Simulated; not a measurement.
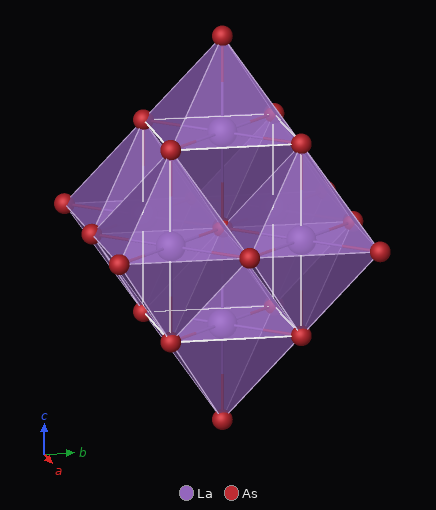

Polyhedral representation of a periodic structure, projected slightly off an axis. The conventional unit cell is outlined; an atom on or near a face, edge or corner is repeated at each equivalent position. A few atoms beyond the faces are included.

Caption:

The stoichiometry is LaAs. Space group I4/mmm (No. 139), lattice body-centred tetragonal. One cell contains 2 La, 2 As, 4 atoms in all. The polyhedra are LaAs6 octahedra; they share corners and edges. La is linked to six As in an octahedral arrangement. Each As atom has six La in an octahedral arrangement around it. The bonds build a three-dimensional framework.

Its origin is a structure based on an entry of the Crystallography Open Database. The cell was then strained or its atoms displaced on purpose. A calculation with the program used it as input.

Time and hardware: the HSE06 single point behind this (2 atoms in its input) took 69 s of wall time on 4 threads of Arm Neoverse V1, with a peak memory of 2.2 GiB. The host was shared with other jobs. The program was a development build.
